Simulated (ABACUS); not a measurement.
Electronic-structure run, with input and output: InPd (part 2 of 2)

The same run, continued: InPd (Pm-3m, 2 atoms in the cell); Kohn-Sham DFT of a periodic cell, PBE, SPMS ONCV 1.0 PBE, no spin polarisation (ABACUS 3.10.1); cutoff 1360.57 eV, 7×7×7 k-mesh, fermi-dirac of 0.05 eV. The structure derives from a Materials Project entry.

Geometry of the input (Å; fractional positions):
```
3.2719  0.0000  0.0000
0.0000  3.2719  0.0000
0.0000  0.0000  3.2719
In 0.0000  0.0000  0.0000
Pd 0.5000  0.5000  0.5000
```

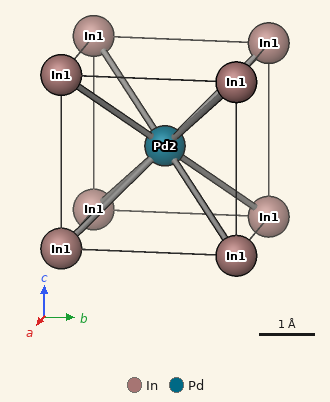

*The structure as given in the input (ball-and-stick view of the cell of the calculation, seen slightly off an axis; atoms are numbered from 1 in the order of the input).*

The program's output, continued
```
----------------------------------------------------------
 E_KohnSham     -390.0582226201      -5307.0143793854
 E_Harris       -390.0526488858      -5306.9385448408
 E_Fermi        1.3203033422         17.9636485424
----------------------------------------------------------

 LCAO ALGORITHM --------------- ION=   1  ELEC=   7--------------------------------

 Density error is 7.81716997948e-06
----------------------------------------------------------
     Energy           Rydberg                 eV
----------------------------------------------------------
 E_KohnSham     -390.0582226657      -5307.0143800056
 E_Harris       -390.0590610117      -5307.0257862886
 E_Fermi        1.3203428100         17.9641855300
----------------------------------------------------------

 LCAO ALGORITHM --------------- ION=   1  ELEC=   8--------------------------------

 Density error is 6.63487840386e-07
----------------------------------------------------------
     Energy           Rydberg                 eV
----------------------------------------------------------
 E_KohnSham     -390.0582226663      -5307.0143800151
 E_Harris       -390.0581973495      -5307.0140355623
 E_Fermi        1.3203367536         17.9641031279
----------------------------------------------------------

 LCAO ALGORITHM --------------- ION=   1  ELEC=   9--------------------------------

 Density error is 2.22163016408e-07
----------------------------------------------------------
     Energy           Rydberg                 eV
----------------------------------------------------------
 E_KohnSham     -390.0582226663      -5307.0143800140
 E_Harris       -390.0581996038      -5307.0140662331
 E_Fermi        1.3203369361         17.9641056110
----------------------------------------------------------

 LCAO ALGORITHM --------------- ION=   1  ELEC=  10--------------------------------

 Density error is 4.34874558292e-09
----------------------------------------------------------
     Energy           Rydberg                 eV
----------------------------------------------------------
 E_KohnSham     -390.0582226663      -5307.0143800143
 E_KS(sigma->0) -390.0579857885      -5307.0111571268
 E_Harris       -390.0582221721      -5307.0143732901
 E_band         -8.4064595018        -114.3757492308
 E_one_elec     -103.1808688075      -1403.8477403724
 E_Hartree      75.4510464880        1026.5641523000
 E_xc           -75.3954657588       -1025.8079376831
 E_Ewald        -286.9324608325      -3903.9164084836
 E_entropy(-TS) -0.0004737556        -0.0064457751
 E_descf        0.0000000000         0.0000000000
 E_exx          0.0000000000         0.0000000000
 E_Fermi        1.3203370652         17.9641073677
----------------------------------------------------------

 charge density convergence is achieved
 final etot is -5307.01438 eV
 EFERMI = 17.964107368 eV

 STATE ENERGY(eV) AND OCCUPATIONS    NSPIN == 1
 1/20 kpoint (Cartesian) = 0.0000 0.0000 0.0000 (981 pws)
       1       -66.6797     0.00583090
       2       -32.5069     0.00583090
       3       -32.5069     0.00583090
       4       -32.5069     0.00583090
       5        2.65786     0.00583090
       6        2.65786     0.00583090
       7        3.05843     0.00583090
       8        3.05843     0.00583090
       9        3.05843     0.00583090
      10        7.66124     0.00583090
      11        13.9352     0.00583090
      12        13.9352     0.00583090
      13        15.4853     0.00583090
      14        15.4853     0.00583090
      15        15.4853     0.00583090
      16        22.3134    9.72685e-41
      17        22.3134    9.72685e-41
      18        22.3134    9.72685e-41
      19        27.2557    1.14755e-83
      20        28.3390        0.00000
      21        28.3390        0.00000
      22        39.5873        0.00000
      23        39.5873        0.00000
      24        39.5873        0.00000
      25        41.7427        0.00000
      26        41.7427        0.00000

 2/20 kpoint (Cartesian) = 0.043662 0.0000 0.0000 (991 pws)
       1       -66.6794      0.0349854
       2       -32.5130      0.0349854
       3       -32.5065      0.0349854
       4       -32.5065      0.0349854
       5        2.66849      0.0349854
       6        2.72360      0.0349854
       7        3.03873      0.0349854
       8        3.03873      0.0349854
       9        3.06435      0.0349854
      10        7.98142      0.0349854
      11        13.9440      0.0349854
      12        13.9737      0.0349854
      13        15.2660      0.0349854
      14        15.2660      0.0349854
      15        15.4769      0.0349854
      16        20.3056    1.60650e-22
      17        22.9233    2.94368e-45
      18        22.9233    2.94368e-45
      19        27.7144    7.14930e-87
      20        28.2353        0.00000
      21        30.5740        0.00000
      22        36.5701        0.00000
      23        36.5701        0.00000
      24        37.0872        0.00000
      25        37.7656        0.00000
      26        41.0634        0.00000

 3/20 kpoint (Cartesian) = 0.087324 0.0000 0.0000 (997 pws)
       1       -66.6787      0.0349854
       2       -32.5266      0.0349854
       3       -32.5055      0.0349854
       4       -32.5055      0.0349854
       5        2.69245      0.0349854
       6        2.87054      0.0349854
       7        2.99486      0.0349854
       8        2.99486      0.0349854
       9        3.07763      0.0349854
      10        8.94050      0.0349854
      11        13.7505      0.0349854
      12        13.9637      0.0349854
      13        14.8427      0.0349854
      14        14.8427      0.0349854
      15        15.4591      0.0349854
      16        17.7529      0.0344810
      17        24.5027    5.62645e-59
      18        24.5027    5.62645e-59
      19        27.9769        0.00000
      20        28.0586        0.00000
      21        32.8564        0.00000
      22        32.8564        0.00000
      23        33.3799        0.00000
      24        34.7978        0.00000
      25        35.8657        0.00000
      26        40.8414        0.00000

 4/20 kpoint (Cartesian) = 0.13099 0.0000 0.0000 (1010 pws)
       1       -66.6782      0.0349854
       2       -32.5376      0.0349854
       3       -32.5047      0.0349854
       4       -32.5047      0.0349854
       5        2.71173      0.0349854
       6        2.96009      0.0349854
       7        2.96009      0.0349854
       8        2.98743      0.0349854
       9        3.08824      0.0349854
      10        10.4593      0.0349854
      11        12.4272      0.0349854
      12        13.9795      0.0349854
      13        14.5518      0.0349854
      14        14.5518      0.0349854
      15        15.4460      0.0349854
      16        16.7251      0.0349854
      17        26.6270    1.99058e-77
      18        26.6270    1.99058e-77
      19        27.7458    3.80869e-87
      20        28.6859        0.00000
      21        29.7560        0.00000
      22        29.7560        0.00000
      23        31.2257        0.00000
      24        33.7709        0.00000
      25        40.4313        0.00000
      26        41.9132        0.00000

 5/20 kpoint (Cartesian) = 0.043662 0.043662 0.0000 (992 pws)
       1       -66.6791      0.0699708
       2       -32.5127      0.0699708
       3       -32.5123      0.0699708
       4       -32.5060      0.0699708
       5        2.70416      0.0699708
       6        2.76358      0.0699708
       7        3.01293      0.0699708
       8        3.03282      0.0699708
       9        3.05173      0.0699708
      10        8.29993      0.0699708
      11        13.9680      0.0699708
      12        14.0368      0.0699708
      13        15.0280      0.0699708
      14        15.1780      0.0699708
      15        15.3993      0.0699708
      16        20.7546    4.04827e-26
      17        20.8445    6.69960e-27
      18        23.4795    8.69046e-50
      19        28.0026        0.00000
      20        30.5969        0.00000
      21        30.7217        0.00000
      22        32.9163        0.00000
      23        36.0206        0.00000
      24        36.5238        0.00000
      25        37.0917        0.00000
      26        39.2676        0.00000

 6/20 kpoint (Cartesian) = 0.087324 0.043662 0.0000 (999 pws)
       1       -66.6784       0.139942
       2       -32.5261       0.139942
       3       -32.5115       0.139942
       4       -32.5050       0.139942
       5        2.73429       0.139942
       6        2.90292       0.139942
       7        2.95628       0.139942
       8        2.99085       0.139942
       9        3.05245       0.139942
      10        9.23718       0.139942
      11        13.7792       0.139942
      12        14.0787       0.139942
      13        14.7150       0.139942
      14        14.8801       0.139942
      15        15.3682       0.139942
      16        18.1078     0.00748560
      17        22.0721    2.91480e-37
      18        24.9272    4.62559e-62
      19        27.8641    1.43039e-87
      20        29.6977        0.00000
      21        31.0328        0.00000
      22        33.1076        0.00000
      23        33.5630        0.00000
      24        35.5201        0.00000
      25        37.6643        0.00000
      26        38.0191        0.00000

[... levels at 14 further k points ...]

 correction force for each atom along direction 1 is 4.54053e-15
 correction force for each atom along direction 2 is -2.81464e-15
 correction force for each atom along direction 3 is 2.43573e-14
------------------------------------------------------------------------------------------
 TOTAL-FORCE (eV/Angstrom)
------------------------------------------------------------------------------------------
                       In1         0.0000000000         0.0000000000         0.0000000000
                       Pd1         0.0000000000         0.0000000000         0.0000000000
------------------------------------------------------------------------------------------

----------------------------------------------------------------
 TOTAL-STRESS (KBAR)
----------------------------------------------------------------
        70.2083705906        -0.0000000000        -0.0000000000
        -0.0000000000        70.2083705906         0.0000000000
        -0.0000000000         0.0000000000        70.2083705906
----------------------------------------------------------------
 TOTAL-PRESSURE: 70.208371 KBAR

 --------------------------------------------
 !FINAL_ETOT_IS -5307.0143800142996042 eV
 --------------------------------------------
```

Standard output
```
ABACUS 4,Local thread limit: 256
v3.10.1

               Atomic-orbital Based Ab-initio Computation at UStc

%%%%%%%%%%%%%%%%%%%%%%%%%%%%%%%%%%%%%%%%%%%%%%%%%%%%%%%%%%%%%%%%%%%%%%%%%%%%%%%%%%%%%%%%%%%%%%%%%%%%%%%%%
 Warning: the number of valence electrons in pseudopotential > 3 for In: [Kr] 4d10 5s2 5p1
 Warning: the number of valence electrons in pseudopotential > 10 for Pd: [Kr] 4d10
 Pseudopotentials with additional electrons can yield (more) accurate outcomes, but may be less efficient.
 If you're confident that your chosen pseudopotential is appropriate, you can safely ignore this warning.
%%%%%%%%%%%%%%%%%%%%%%%%%%%%%%%%%%%%%%%%%%%%%%%%%%%%%%%%%%%%%%%%%%%%%%%%%%%%%%%%%%%%%%%%%%%%%%%%%%%%%%%%%

 UNIFORM GRID DIM        : 40 * 40 * 40
 UNIFORM GRID DIM(BIG)   : 8 * 8 * 8
 ---------------------------------------------------------
 Self-consistent calculations for electrons
 ---------------------------------------------------------
 SPIN    KPOINTS         PROCESSORS  THREADS     NBASE
 1       20              4           4           44
 ---------------------------------------------------------
 Use Systematically Improvable Atomic bases
 ---------------------------------------------------------
 ELEMENT ORBITALS        NBASE       NATOM       XC
 In      2s2p2d-8au      18          1
 Pd      3s2p2d1f-7au    26          1
 ---------------------------------------------------------
 Initial plane wave basis and FFT box
 ---------------------------------------------------------
 -------------------------------------------
 SELF-CONSISTENT :
 -------------------------------------------
 START CHARGE      : atomic
 ITER       ETOT/eV          EDIFF/eV         DRHO
 GE1     -5.30413004e+03   0.00000000e+00   7.6631e-02
 GE2     -5.30571474e+03  -1.58469546e+00   6.6949e-02
 GE3     -5.30700994e+03  -1.29520767e+00   5.7382e-03
 GE4     -5.30701220e+03  -2.25541639e-03   2.7115e-03
 GE5     -5.30701418e+03  -1.97692546e-03   9.0014e-04
 GE6     -5.30701438e+03  -2.03169146e-04   4.9990e-05
 GE7     -5.30701438e+03  -6.20286276e-07   7.8172e-06
 GE8     -5.30701438e+03  -9.42690422e-09   6.6349e-07
 GE9     -5.30701438e+03   1.10363379e-09   2.2216e-07
 GE10    -5.30701438e+03  -3.27145827e-10   4.3487e-09
----------------------------------------------------------------
 TOTAL-STRESS (KBAR)
----------------------------------------------------------------
        70.2083705906        -0.0000000000        -0.0000000000
        -0.0000000000        70.2083705906         0.0000000000
        -0.0000000000         0.0000000000        70.2083705906
----------------------------------------------------------------
 TOTAL-PRESSURE: 70.208371 KBAR
```

File mulliken.txt
```
 0
CALCULATE THE MULLIkEN ANALYSIS FOR EACH ATOM
 Total charge:	31
Decomposed Mulliken populations
0                             Zeta of In              Spin 1
s                                      0              1.4367
s                                      1              0.0047
SUM OVER M+Zeta                                       1.4414

pz                                     0              0.3332
px                                     0              0.9866
py                                     0              0.5437
SUM OVER M                                            1.8634
pz                                     1             -0.0124
px                                     1             -0.0159
py                                     1             -0.0219
SUM OVER M                                           -0.0502
SUM OVER M+Zeta                                       1.8133

dz^2                                   0              1.9940
dxz                                    0              1.9917
dyz                                    0              1.9910
dx^2-y^2                               0              1.9960
dxy                                    0              1.9885
SUM OVER M                                            9.9613
dz^2                                   1              0.0174
dxz                                    1              0.0670
dyz                                    1              0.0607
dx^2-y^2                               1              0.0236
dxy                                    1              0.0745
SUM OVER M                                            0.2432
SUM OVER M+Zeta                                      10.2045

SUM OVER M+Zeta+L                                    13.4592

Total Charge on atom:                 In             13.4592


1                             Zeta of Pd              Spin 1
s                                      0              1.9834
s                                      1              0.2821
s                                      2             -0.0106
SUM OVER M+Zeta                                       2.2550

pz                                     0              1.9995
px                                     0              1.9994
py                                     0              1.9995
SUM OVER M                                            5.9984
pz                                     1              0.0063
px                                     1              0.0188
py                                     1              0.0109
SUM OVER M                                            0.0360
SUM OVER M+Zeta                                       6.0344

dz^2                                   0              1.8841
dxz                                    0              1.8295
dyz                                    0              1.8795
dx^2-y^2                               0              1.8577
dxy                                    0              1.7293
SUM OVER M                                            9.1800
dz^2                                   1              0.0033
dxz                                    1              0.0093
dyz                                    1              0.0144
dx^2-y^2                               1              0.0106
dxy                                    1              0.0022
SUM OVER M                                            0.0398
SUM OVER M+Zeta                                       9.2198

fz^3                                   0              0.0042
fxz^2                                  0              0.0063
fyz^2                                  0              0.0046
fzx^2-zy^2                             0              0.0014
fxyz                                   0              0.0065
fx^3-3*xy^2                            0              0.0050
f3yx^2-y^3                             0              0.0036
SUM OVER M                                            0.0317
SUM OVER M+Zeta                                       0.0317

SUM OVER M+Zeta+L                                    17.5408

Total Charge on atom:                 Pd             17.5408
```

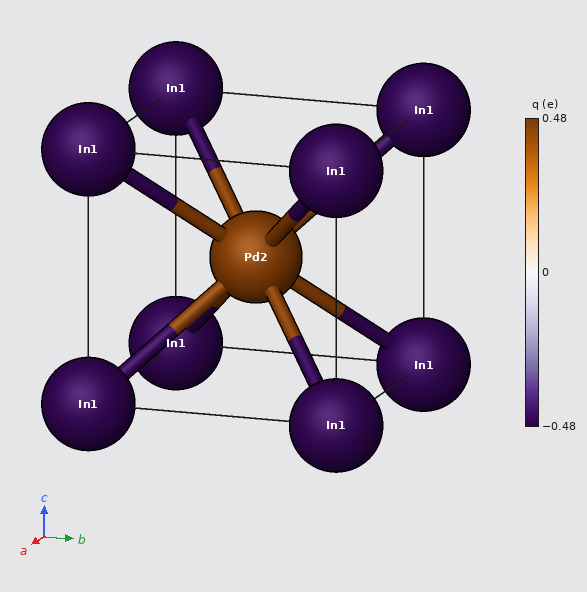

*Mulliken charges, as the colour of each atom (ball-and-stick view of the cell of the calculation, seen slightly off an axis; atoms are numbered from 1 in the order of the input).*

By element: In −0.46 and Pd +0.46 e.

Summary

```csv
quantity,value
outcome,converged
space group (tolerance 0.01 Å),Pm-3m (221)
electrons treated,31
free energy,−5307.0144 eV
Fermi energy of the self-consistent step,17.964 eV
gap on the k-point mesh,none (metallic)
pressure,7.02 GPa
largest force (length of the vector),under 0.001 eV/Å
```

Notes

Points of doubt noted for this run: home made orbitals. The cell is under a pressure of 7.0 GPa at this level, so it is not at its volume of zero pressure.

Hardware used: 4 MPI ranks of AMD EPYC 7R43 (Zen 3). The host was shared with other jobs.
